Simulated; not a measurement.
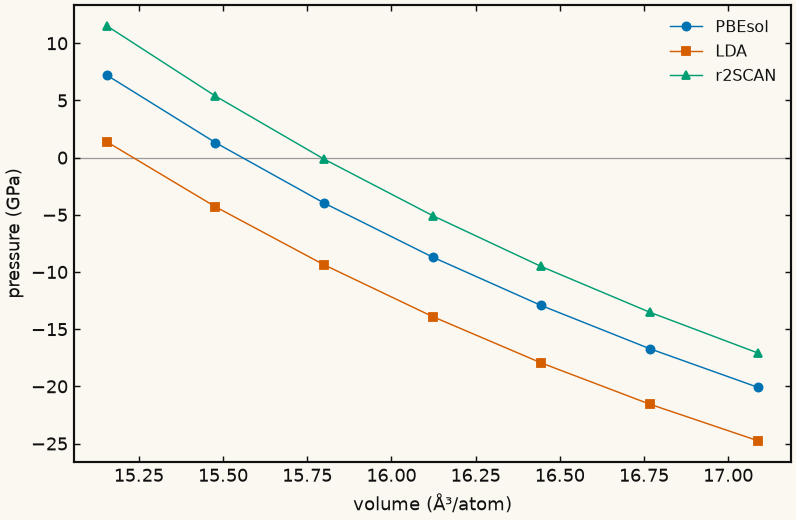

The plot gives the computed pressure against volume, with one curve for each functional, for TaRu (space group Cmmm).

Calculation: all-electron LAPW DFT, no spin polarisation; energies at scaled volumes of the given cell, shape and fractions fixed, counted from the fit's minimum, third-order Birch-Murnaghan fit. All runs: no spin polarisation.

```tsv
setting	value
k mesh	10×10×7
occupations	Fermi–Dirac
smearing width	0.05 eV
potentials	all electron LAPW, scalar relativistic
```

The numbers behind the figure:

PBEsol:
```tsv
volume (Å³/atom)	pressure (GPa)
15.15	7.21
15.48	1.31
15.80	-3.97
16.12	-8.70
16.44	-12.93
16.77	-16.71
17.09	-20.10
```

LDA:
```tsv
volume (Å³/atom)	pressure (GPa)
15.15	1.38
15.48	-4.30
15.80	-9.37
16.12	-13.90
16.44	-17.95
16.77	-21.56
17.09	-24.77
```

r2SCAN:
```tsv
volume (Å³/atom)	pressure (GPa)
15.15	11.52
15.48	5.38
15.80	-0.13
16.12	-5.07
16.44	-9.52
16.77	-13.52
17.09	-17.10
```

Caveats: the atomic fractions, and in a volume scan the shape, are frozen while scaling, which makes layered, chain and framework solids too stiff.

Wall time of the runs with 2 atoms in the input: PBEsol equation of state, 7.4 min; LDA equation of state, 7.5 min; r2SCAN equation of state, 8.7 min. They ran on one thread of Intel Xeon Platinum 8259CL (Skylake/Cascade Lake). This isn't a like-for-like benchmark. The hosts were shared, and the program was a development build.
